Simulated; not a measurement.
## AlRu: a changed input and its effect

System: AlRu (Pm-3m, 2 atoms in the cell).
Method of run 1: DFT, LDA, plane waves, PAW, Ueff = 5 eV on Ru d, no spin polarisation.

The structure derives from an entry of the Crystallography Open Database. Text and figures count atoms from 1; the logs count them from 0 in places.

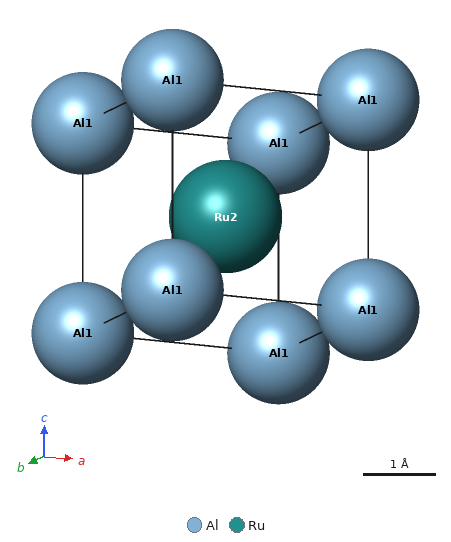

Figure 1. The input geometry (spheres-only view of the cell of the calculation, seen at an oblique angle; atoms are numbered from 1 in the order of the input).

**The input, run 1**
```yaml
crystal:
  lattice:
    - [2.9916, 0.0, 0.0]
    - [0.0, 2.9916, 0.0]
    - [0.0, 0.0, 2.9916]
  atoms:
    - { symbol: Al, position: [0.0, 0.0, 0.0] }
    - { symbol: Ru, position: [0.5, 0.5, 0.5] }
basis:
  ecutwfc: 420
kpoints:
  mp_grid: { grid: [16, 16, 16] }
hamiltonian:
  xc: lda
  hubbard: { sites: [{ species: Ru, l: d, u_eff: 5.0 }], double_counting: fll }
scf:
  occupations: { method: gaussian, width: 0.15 }
output:
  forces: true
  eigenvalues: true
  stress: true
```

Command:
```bash
dft run input.yaml --threads 1 --pin off --max-ram 2560MiB --backend cpu --events-out ev --progress --plain --runs-dir out
```

Hardware: 1 thread of Intel Xeon @ 2.50GHz (Skylake/Cascade Lake), 189 GiB of memory available, shared host.

**Output, shortened to warnings, some set-up lines, iterations and results (run 1)**
```
Basis set: ecut = 420 eV, 485 PW (Γ)
Symmetry: 48 space group operations
k-points: 165 of 4096
Initial density: superposition of atomic densities (chi_scale 0.1, normalization cell, long waves kept (reshape's long-wave potential 0.00 eV rms))
[...]
SCF iter   1: F=—  HF=-6268.459668 eV  |F-HF|=—  |Δ(HF+E_count)|=         —  Δρ=9.04e-2  dr2=2.29e0  ethr=3.10e-3  ⟨swp⟩=5.0  Hψ=11104  notcnv=0
SCF iter   2: F=—  HF=-6268.032300 eV  |F-HF|=—  |Δ(HF+E_count)|=   4.27e-1  Δρ=2.99e-2  dr2=1.15e-1  ethr=3.10e-3  ⟨swp⟩=2.7  Hψ=5603  notcnv=0  defer=24
SCF iter   3: F=—  HF=-6268.106337 eV  |F-HF|=—  |Δ(HF+E_count)|=   7.40e-2  Δρ=1.57e-2  dr2=2.98e-2  ethr=6.05e-4  ⟨swp⟩=1.6  Hψ=2645  notcnv=0  defer=24
SCF iter   4: F=—  HF=-6268.144180 eV  |F-HF|=—  |Δ(HF+E_count)|=   3.78e-2  Δρ=2.57e-3  dr2=4.37e-4  ethr=1.57e-4  ⟨swp⟩=2.1  Hψ=3824  notcnv=0  defer=24
SCF iter   5: F=—  HF=-6268.146049 eV  |F-HF|=—  |Δ(HF+E_count)|=   1.87e-3  Δρ=7.61e-4  dr2=2.04e-4  ethr=2.30e-6  ⟨swp⟩=2.5  Hψ=4016  notcnv=0  defer=24
SCF iter   6: F=—  HF=-6268.146063 eV  |F-HF|=—  |Δ(HF+E_count)|=   1.40e-5  Δρ=7.37e-5  dr2=2.04e-6  ethr=1.07e-6  ⟨swp⟩=2.0  Hψ=3015  notcnv=0  defer=24
SCF iter   7: F=—  HF=-6268.146062 eV  |F-HF|=—  |Δ(HF+E_count)|=   1.06e-6  Δρ=1.07e-5  dr2=2.85e-8  ethr=5.26e-10  ⟨swp⟩=4.0  Hψ=10198  notcnv=0
SCF iter   8: F=-6268.146062 eV  HF=-6268.146062 eV  |F-HF|=2.09e-11  |Δ(HF+E_count)|=   4.51e-9  Δρ=5.60e-7  dr2=6.78e-11  ethr=1.50e-10  ⟨swp⟩=2.0  Hψ=7148  notcnv=0
SCF 1 converged in 8 iterations: F = -6268.146062 eV  dr2 = 6.78e-11
SCF converged after 8 iterations
Free energy (F): -6268.146062 eV
Harris-Foulkes:  -6268.146062 eV  (|F-HF|=2.09e-11)
Internal energy: -6268.133831 eV  (E = F + TS)
E sigma→0 (E₀):  -6268.139947 eV
Entropy (-TS):   -0.012231 eV (-6.116 meV/atom)
Fermi energy:    15.037412 eV
--- Per-component energies (eV) ---
  E_band       = -125.119786
  E_kinetic    = 546.978702
  E_local      = -1819.158699  (includes V_loc(G=0)·N_el)
  E_nonlocal   = 362.657052
  E_hartree    = 649.345602
  E_xc         = -231.062835
  E_vxc        = -271.092038  (∫ρ·V_xc dr)
  E_hubbard    = 4.070707  (on-site DFT+U / exact-exchange correction)
  E_vhub       = -11.344230  (the Hubbard potential's part of the band-sum identity)
  E_paw        = -3786.767762  (= ΣΔE_a)
  E_vpaw       = -231.851183  (= ΣTr[D̂ρ^β])
  E_aug_tail   = -0.000224  (compensation charges beyond the density's cutoff)
  E_ewald      = -1994.823776
  E_core_change = 0.627401  (= ΣΔE_core)
  E_smearing   = -0.012231  (= −TS)
  E_closure    = 0.000000  (closes the sum)
  Σ components = -6268.146062   (vs F -6268.146062, Δ=0.00e0)
--- Forces (eV/Å), atoms counted from 1 ---
  atom   1  Al    -0.00000000     0.00000000     0.00000000
  atom   2  Ru     0.00000000    -0.00000000    -0.00000000
  max |Σ_I F_I| component: 2.46e-29 eV/Å
--- Stress (GPa, compression-positive) ---
      -11.322637       0.000000      -0.000000
        0.000000     -11.322637       0.000000
        0.000000       0.000000     -11.322637
  P = ⅓ Tr σ = -11.3226 GPa (-113.226 kbar)
Occupation matrices written to [file]
```

For run 2 the input was changed thus:
```diff
-  hubbard: { sites: [{ species: Ru, l: d, u_eff: 5.0 }], double_counting: fll }
+  write_density: true
+  write_potential: true
+  elf: true
+  volumetric_format: npy
```

How does run 2 compare with run 1?

The total energies belong to different models, so their difference says nothing on which is more stable or more accurate. The pressure goes from −11.32 to −8.09 GPa. The SCF takes 6 iterations against 8. On the same kind of shared host run 2 took about 0.52 times as long. The two runs start from different initial densities, which also moves the count.

**Output, shortened to warnings, some set-up lines, iterations and results (run 2)**
```
Basis set: ecut = 420 eV, 485 PW (Γ)
Symmetry: 48 space group operations
k-points: 165 of 4096
Initial density: superposition of atomic densities (neutral atoms: chi_scale 0, normalization atom), corrected by the library's trained network
[...]
SCF iter   1: F=—  HF=-6272.447040 eV  |F-HF|=—  |Δ(HF+E_count)|=         —  Δρ=8.14e-3  dr2=1.81e-2  ethr=1.77e-3  ⟨swp⟩=5.0  Hψ=11919  notcnv=0
SCF iter   2: F=—  HF=-6272.444924 eV  |F-HF|=—  |Δ(HF+E_count)|=   2.12e-3  Δρ=4.76e-3  dr2=7.22e-3  ethr=9.55e-5  ⟨swp⟩=1.4  Hψ=3691  notcnv=0
SCF iter   3: F=—  HF=-6272.443362 eV  |F-HF|=—  |Δ(HF+E_count)|=   1.56e-3  Δρ=5.13e-4  dr2=6.43e-5  ethr=3.80e-5  ⟨swp⟩=2.1  Hψ=3227  notcnv=0
SCF iter   4: F=—  HF=-6272.443354 eV  |F-HF|=—  |Δ(HF+E_count)|=   8.05e-6  Δρ=1.41e-4  dr2=3.45e-6  ethr=3.39e-7  ⟨swp⟩=2.2  Hψ=3465  notcnv=0
SCF iter   5: F=-6272.443354 eV  HF=-6272.443354 eV  |F-HF|=8.62e-9  |Δ(HF+E_count)|=   1.86e-7  Δρ=1.30e-5  dr2=1.71e-8  ethr=1.82e-8  ⟨swp⟩=2.6  Hψ=3706  notcnv=0
SCF iter   6: F=-6272.443354 eV  HF=-6272.443354 eV  |F-HF|=5.64e-11  |Δ(HF+E_count)|=   1.46e-9  Δρ=2.60e-6  dr2=2.78e-10  ethr=9.01e-11  ⟨swp⟩=5.3  Hψ=11983  notcnv=0
SCF 1 converged in 6 iterations: F = -6272.443354 eV  dr2 = 2.78e-10
SCF converged after 6 iterations
Free energy (F): -6272.443354 eV
Harris-Foulkes:  -6272.443354 eV  (|F-HF|=5.64e-11)
Internal energy: -6272.424208 eV  (E = F + TS)
E sigma→0 (E₀):  -6272.433781 eV
Entropy (-TS):   -0.019145 eV (-9.573 meV/atom)
Fermi energy:    15.847243 eV
--- Per-component energies (eV) ---
  E_band       = -124.455087
  E_kinetic    = 543.187605
  E_local      = -1803.860755  (includes V_loc(G=0)·N_el)
  E_nonlocal   = 360.660518
  E_hartree    = 638.159413
  E_xc         = -230.617661
  E_vxc        = -270.460687  (∫ρ·V_xc dr)
  E_paw        = -3785.756732  (= ΣΔE_a)
  E_vpaw       = -230.300438  (= ΣTr[D̂ρ^β])
  E_aug_tail   = -0.000222  (compensation charges beyond the density's cutoff)
  E_ewald      = -1994.823776
  E_core_change = 0.627401  (= ΣΔE_core)
  E_smearing   = -0.019145  (= −TS)
  E_closure    = 0.000000  (closes the sum)
  Σ components = -6272.443354   (vs F -6272.443354, Δ=0.00e0)
--- Forces (eV/Å), atoms counted from 1 ---
  atom   1  Al    -0.00000000     0.00000000     0.00000000
  atom   2  Ru     0.00000000     0.00000000    -0.00000000
  max |Σ_I F_I| component: 1.12e-29 eV/Å
--- Stress (GPa, compression-positive) ---
       -8.092550       0.000000       0.000000
        0.000000      -8.092550       0.000000
        0.000000       0.000000      -8.092550
  P = ⅓ Tr σ = -8.0925 GPa (-80.925 kbar)
```

**The two runs side by side**

```tsv
quantity	run 1	run 2
outcome	converged	converged
free energy per atom (eV)	−3134.0730	−3136.2217
energy per atom, smearing taken to zero (eV)	−3134.0700	−3136.2169
gap on the mesh (eV)	0.00	0.00
pressure (GPa)	−11.32	−8.09
largest force (eV/Å)	0.000	0.000
SCF iterations	8	6
irreducible k-points	165	165
plane waves at Γ	485	485
wall time (shared host)	15 s	7.5 s
```

For run 1: The cell is under a tension of 11.3 GPa at this level, so it is not at its volume of zero pressure. For run 2: The cell is under a tension of 8.1 GPa at this level, so it is not at its volume of zero pressure.
